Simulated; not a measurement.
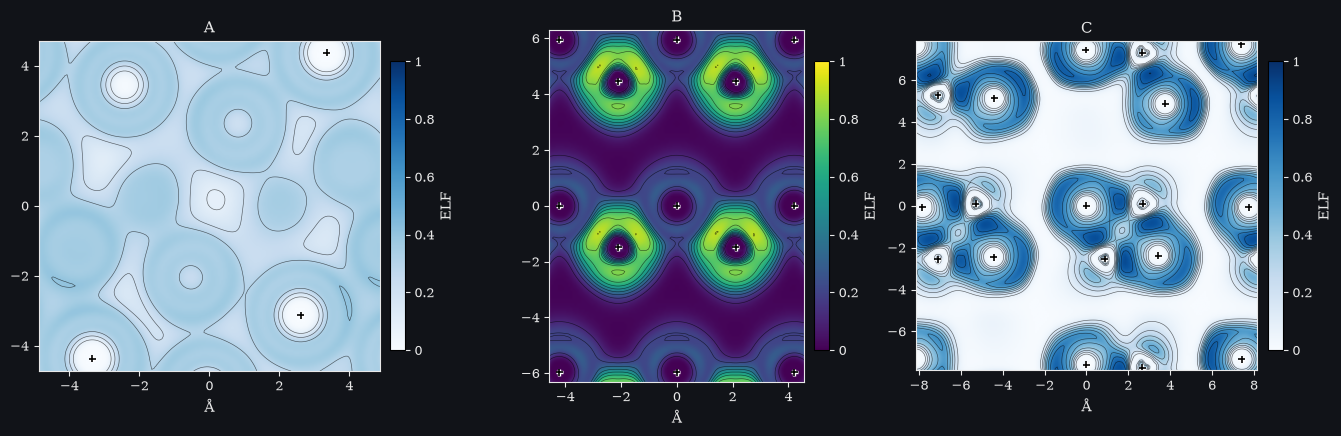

The electron localisation function of 3 systems, each on a plane through atoms (crosses mark nuclei in the plane).

Theory: DFT PBE, scalar-relativistic, plane waves, PAW.

System 1: Sn (cell with a defect), the (100) plane of the calculation cell. 

```
Sn
1.0
    -3.48108    6.96216   -4.61865
     3.48108   -6.96216   -4.61865
    -6.96216   -3.48108    4.61865
Sn
19
Direct
  0.55111 0.86201 0.88215
  0.84889 0.93799 0.31785
  0.09969 0.69243 0.79212
  0.26896 0.75111 0.48910
  0.39867 0.78442 0.18309
  0.66201 0.57986 0.71090
  0.81558 0.59867 0.41425
  0.95000 0.65000 0.10000
  0.02014 0.33104 0.88215
  0.20000 0.40000 0.60000
  0.37986 0.46896 0.31785
  0.49243 0.50031 0.99274
  0.58442 0.20133 0.78575
  0.73799 0.22014 0.48910
  0.90757 0.29969 0.20726
  0.13104 0.04889 0.71090
  0.30031 0.10757 0.40788
  0.45000 0.15000 0.10000
  0.00133 0.01558 0.01691
```

System 2: InP, the (011̄) plane of the calculation cell. Space group F-43m; a cell that goes back to a database of computed crystals (as listed there, or changed since), not necessarily the ambient phase.

```cif
data_structure
_symmetry_space_group_name_H-M 'P 1'
_symmetry_Int_Tables_number 1
_cell_length_a 8.4284
_cell_length_b 8.4284
_cell_length_c 8.4284
_cell_angle_alpha 60.000
_cell_angle_beta 60.000
_cell_angle_gamma 60.000
_cell_volume 423.37
loop_
_atom_site_label
_atom_site_type_symbol
_atom_site_fract_x
_atom_site_fract_y
_atom_site_fract_z
_atom_site_occupancy
In1 In 0.50000 0.50000 0.00000 1
In2 In 0.50000 0.00000 0.00000 1
In3 In 0.00000 0.50000 0.00000 1
In4 In 0.00000 0.00000 0.00000 1
In5 In 0.50000 0.50000 0.50000 1
In6 In 0.50000 0.00000 0.50000 1
In7 In 0.00000 0.50000 0.50000 1
In8 In 0.00000 0.00000 0.50000 1
P1 P 0.37500 0.37500 0.37500 1
P2 P 0.37500 0.87500 0.37500 1
P3 P 0.87500 0.37500 0.37500 1
P4 P 0.87500 0.87500 0.37500 1
P5 P 0.37500 0.37500 0.87500 1
P6 P 0.37500 0.87500 0.87500 1
P7 P 0.87500 0.37500 0.87500 1
P8 P 0.87500 0.87500 0.87500 1
```

System 3: Al2Te3, the (11̄0) plane of the conventional cell. Space group P2₁/c; a cell that goes back to a database of computed crystals (as listed there, or changed since), not necessarily the ambient phase; started from the database_14 prototype, which need not be the ambient phase.

```yaml
crystal:
  lattice:
    - [7.27881, 0.00000, 0.00732]
    - [0.00000, 13.14684, 0.00000]
    - [-0.04470, 0.00000, 15.59958]
  atoms:
    - { symbol: Al, position: [0.58062, 0.75013, 0.30418] }
    - { symbol: Al, position: [0.41938, 0.25013, 0.19582] }
    - { symbol: Al, position: [0.41938, 0.24987, 0.69582] }
    - { symbol: Al, position: [0.58062, 0.74987, 0.80418] }
    - { symbol: Al, position: [0.06957, 0.90633, 0.31404] }
    - { symbol: Al, position: [0.93043, 0.40633, 0.18596] }
    - { symbol: Al, position: [0.93043, 0.09367, 0.68596] }
    - { symbol: Al, position: [0.06957, 0.59367, 0.81404] }
    - { symbol: Al, position: [0.07948, 0.59006, 0.30283] }
    - { symbol: Al, position: [0.92052, 0.09006, 0.19717] }
    - { symbol: Al, position: [0.92052, 0.40994, 0.69717] }
    - { symbol: Al, position: [0.07948, 0.90994, 0.80283] }
    - { symbol: Al, position: [0.43068, 0.93305, 0.18753] }
    - { symbol: Al, position: [0.56932, 0.43305, 0.31247] }
    - { symbol: Al, position: [0.56932, 0.06695, 0.81247] }
    - { symbol: Al, position: [0.43068, 0.56695, 0.68753] }
    - { symbol: Te, position: [0.91039, 0.74357, 0.38476] }
    - { symbol: Te, position: [0.08961, 0.24357, 0.11524] }
    - { symbol: Te, position: [0.08961, 0.25643, 0.61524] }
    - { symbol: Te, position: [0.91039, 0.75643, 0.88476] }
    - { symbol: Te, position: [0.58232, 0.76429, 0.13982] }
    - { symbol: Te, position: [0.41768, 0.26429, 0.36018] }
    - { symbol: Te, position: [0.41768, 0.23571, 0.86018] }
    - { symbol: Te, position: [0.58232, 0.73571, 0.63982] }
    - { symbol: Te, position: [0.07574, 0.91681, 0.14173] }
    - { symbol: Te, position: [0.92426, 0.41681, 0.35827] }
    - { symbol: Te, position: [0.92426, 0.08319, 0.85827] }
    - { symbol: Te, position: [0.07574, 0.58319, 0.64173] }
    - { symbol: Te, position: [0.08241, 0.57514, 0.13849] }
    - { symbol: Te, position: [0.91759, 0.07514, 0.36151] }
    - { symbol: Te, position: [0.91759, 0.42486, 0.86151] }
    - { symbol: Te, position: [0.08241, 0.92486, 0.63849] }
    - { symbol: Te, position: [0.40942, 0.59544, 0.38373] }
    - { symbol: Te, position: [0.59058, 0.09544, 0.11627] }
    - { symbol: Te, position: [0.59058, 0.40456, 0.61627] }
    - { symbol: Te, position: [0.40942, 0.90456, 0.88373] }
    - { symbol: Te, position: [0.42449, 0.92298, 0.35977] }
    - { symbol: Te, position: [0.57551, 0.42298, 0.14023] }
    - { symbol: Te, position: [0.57551, 0.07702, 0.64023] }
    - { symbol: Te, position: [0.42449, 0.57702, 0.85977] }
```

Which map belongs to which system?

Panel A is system 1, Sn: the plane holds Sn. Panel B is system 2, InP: the plane holds In and P. In–P (2.58 Å): the ELF peaks at about 0.90 in the valence shell of P, 0.8 Å from its nucleus, and is about 0.55 at the midpoint. Panel C is system 3, Al2Te3: the plane holds Al and Te. Al–Te (2.59 Å): the ELF peaks at about 0.90 between the atoms; a covalent bond.

Wall time of the runs: PBE single point (16 atoms), 4.7 s on 4 threads of Intel Xeon Platinum 8259CL (Skylake/Cascade Lake); PBE cell relaxation (40 atoms), 2.3 min on 8 threads of AMD EPYC 9R45 (Zen 5); PBE relaxation (19 atoms), 3.9 min on 4 threads of AMD EPYC 7R43 (Zen 3). Launch command of the longest: `dft run input.yaml --threads 4 --pin off --max-ram 9216MiB --backend cpu --events-out ev --progress --plain --runs-dir out`. Each time covers all that its run computed. The hosts were shared, so the times are rough. The program was a development build.
